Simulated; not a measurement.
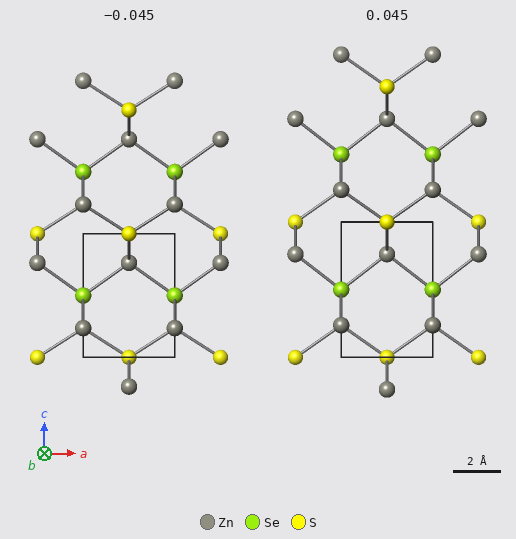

Crystalline Zn₂SeS (set up in P-4m2), under strain along c alone (the other axes held, atoms relaxed), with energies (extrapolated to zero smearing) counted from the relaxed crystal, which is the row at zero. The picture shows the first and the last member. A ball-and-stick model of the cell of the calculation, repeated 1 × 1 × 2 with one cell outlined, seen along the b axis.

Computed with an electronic-structure code: DFT PBE, scalar-relativistic, plane waves, PAW. Settings: plane-wave cutoff 420 eV; k-point mesh 8 × 8 × 6; occupations gaussian; smearing width 0.02 eV; no spin polarisation; atoms relaxed in a fixed cell; force threshold 0.008 eV/Å.

```csv
strain,energy (meV/atom),a (Å),c (Å),band gap (eV)
−0.045,12.77,3.950,5.335,1.62
−0.03,5.67,3.950,5.419,1.60
−0.015,1.44,3.950,5.503,1.56
0.0,0.00,3.950,5.587,1.48
0.015,?,?,?,?
0.03,5.07,3.950,5.754,1.33
0.045,11.40,3.950,5.838,1.25
```

**Estimate the missing row from the others, and compare with the calculation.**

A parabola through three neighbouring rows (−0.015, 0.0, 0.03) gives, with Lagrange weights, (−0.3333)(1.44) + (1.0000)(0.00) + (0.3333)(5.07) = 1.21 meV/atom. The calculation gives 1.24 meV/atom (a = 3.950 Å, c = 5.670 Å). The estimate is 0.03 meV/atom too low. For the gap a parabola through the rows −0.015, 0.0, 0.03 gives 1.40 eV, and the calculation 1.41 eV (semilocal gaps, lower than measured ones as a rule). From the first member to the last: Se–Zn 2.425 → 2.499 Å, S–Zn 2.343 → 2.414 Å.

The whole series:

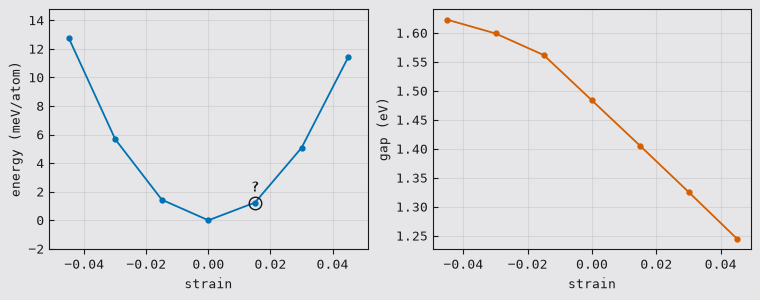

Wall time of the runs with 4 atoms in the input, where recorded: PBE single point, 6.6 s; PBE relaxation (6 runs), 12 to 13 s each. They ran on one thread of Intel Xeon 6975P-C (Granite Rapids). Launch command: `dft run input.yaml --threads 1 --pin off --max-ram 2560MiB --backend cpu --events-out ev --progress --plain --runs-dir out`. This isn't a like-for-like benchmark. The hosts were shared, so the times are rough. The program was a development build.
